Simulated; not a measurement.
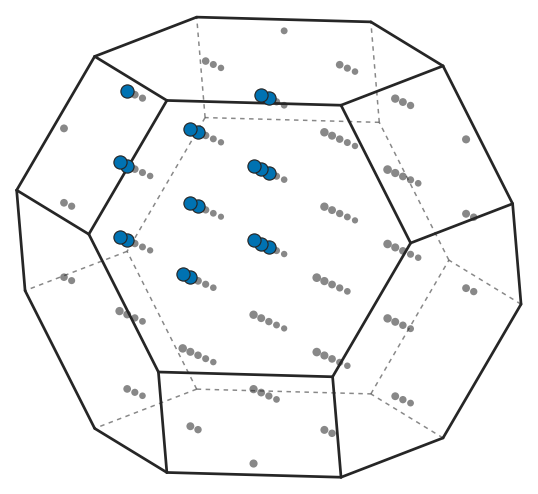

The Γ-centred 5×5×5 k-point mesh of a calculation on FeF3 (DFT, PBE+U, PAW, plane waves, scalar-relativistic), folded into the first Brillouin zone of the 8-atom cell that was run; each point of the zone's surface is drawn once. One point of each star is marked in colour. Space group R-3c.

```xyz
8
Lattice="2.5573 1.4764 4.4490 -2.5573 1.4764 4.4490 0.0000 -2.9529 4.4490" Properties=species:S:1:pos:R:3 pbc="T T T"
Fe    0.0000    0.0000    6.6735
Fe    0.0000    0.0000    0.0000
F    -0.5421    1.4764    7.7858
F    -1.0076   -1.2077    7.7857
F     1.5497   -0.2687    7.7857
F     0.5421   -1.4764    5.5612
F     1.0076    1.2077    5.5612
F    -1.5497    0.2687    5.5612
```

Q: To how many irreducible points do the crystal's point group and time reversal reduce the mesh (magnetic order left aside)?

A: 19 of 125.

Q: List one member of each star with its weight, in the reciprocal vectors of this cell.

A:
```json
{"k₁": "0", "k₂": "0", "k₃": "0", "weight": "1"}
{"k₁": "1/5", "k₂": "1/5", "k₃": "1/5", "weight": "2"}
{"k₁": "1/5", "k₂": "0", "k₃": "0", "weight": "6"}
{"k₁": "1/5", "k₂": "0", "k₃": "1/5", "weight": "6"}
{"k₁": "2/5", "k₂": "1/5", "k₃": "1/5", "weight": "6"}
{"k₁": "1/5", "k₂": "−1/5", "k₃": "0", "weight": "6"}
{"k₁": "2/5", "k₂": "1/5", "k₃": "2/5", "weight": "6"}
{"k₁": "2/5", "k₂": "2/5", "k₃": "2/5", "weight": "2"}
{"k₁": "2/5", "k₂": "0", "k₃": "1/5", "weight": "12"}
{"k₁": "1/5", "k₂": "−1/5", "k₃": "1/5", "weight": "6"}
{"k₁": "2/5", "k₂": "0", "k₃": "0", "weight": "6"}
{"k₁": "2/5", "k₂": "0", "k₃": "2/5", "weight": "6"}
{"k₁": "3/5", "k₂": "2/5", "k₃": "2/5", "weight": "6"}
{"k₁": "3/5", "k₂": "1/5", "k₃": "1/5", "weight": "6"}
{"k₁": "3/5", "k₂": "1/5", "k₃": "2/5", "weight": "12"}
{"k₁": "2/5", "k₂": "−1/5", "k₃": "0", "weight": "12"}
{"k₁": "2/5", "k₂": "−1/5", "k₃": "1/5", "weight": "12"}
{"k₁": "3/5", "k₂": "1/5", "k₃": "3/5", "weight": "6"}
{"k₁": "3/5", "k₂": "0", "k₃": "2/5", "weight": "6"}
```

Q: How fine is the mesh?

A: Spacing |bᵢ|/nᵢ = 0.299, 0.299, 0.299 1/Å (2π included).

Run time: the run behind this (8 atoms in its input) took 9.2 s (wall time) on 2 threads (processor not recorded). The program was a development build.
